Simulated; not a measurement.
```
B N
1.0
     1.24091   -2.14932   -0.09096
     2.48182    0.00000    0.19095
     0.22938   -1.17427    2.85715
B N
1 1
Direct
  0.99993 0.00004 0.00011
  0.33521 0.33240 0.99719
```

Space group P1; a structure from a database of computed crystals, not necessarily the ambient phase; changed on purpose from its base cell (engineering shear strain xz -0.0733, engineering shear strain yz -0.2200); PAW files of the earlier set (soft_1).

All numbers below come from an electronic-structure code, DFT LDA+D3(BJ), scalar-relativistic, plane waves, PAW.

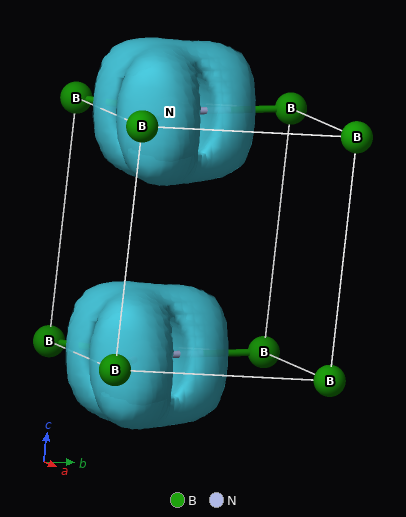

BN. Isosurface of the electron localisation function at 0.75 (cyan), seen slightly off an axis. Only the valence region is drawn (cores and ρ < 0.01 e/Å³ removed). Sticks mark near contacts.

In a PAW calculation such maps are meaningful between the atoms, not at the nuclei.

> What do the ELF domains correspond to?

The surface consists of one region on N in which the atom's valence shell and bonds are merged, counted in one cell of 2 atoms. Any copies at cell faces, edges or corners count once. Along the contacts the grid gives the following. B–N (1.43 Å): the ELF peaks at about 0.95 between the atoms (a polar covalent bond).

> Metal or insulator at this level of theory?

It is gapped, with a Kohn–Sham gap of 2.5 eV at the computed k-points, an upper bound to the gap of this method.

The LDA+D3(BJ) single point behind this (2 atoms in its input) took 30 s on one thread of AMD EPYC 7R43 (Zen 3), with a peak memory of 0.54 GiB. Command: `dft run input.yaml --threads 1 --pin off --max-ram 2048MiB --backend cpu --events-out ev --progress --plain --runs-dir out`. The host was shared, so the time is rough. The program was a development build.
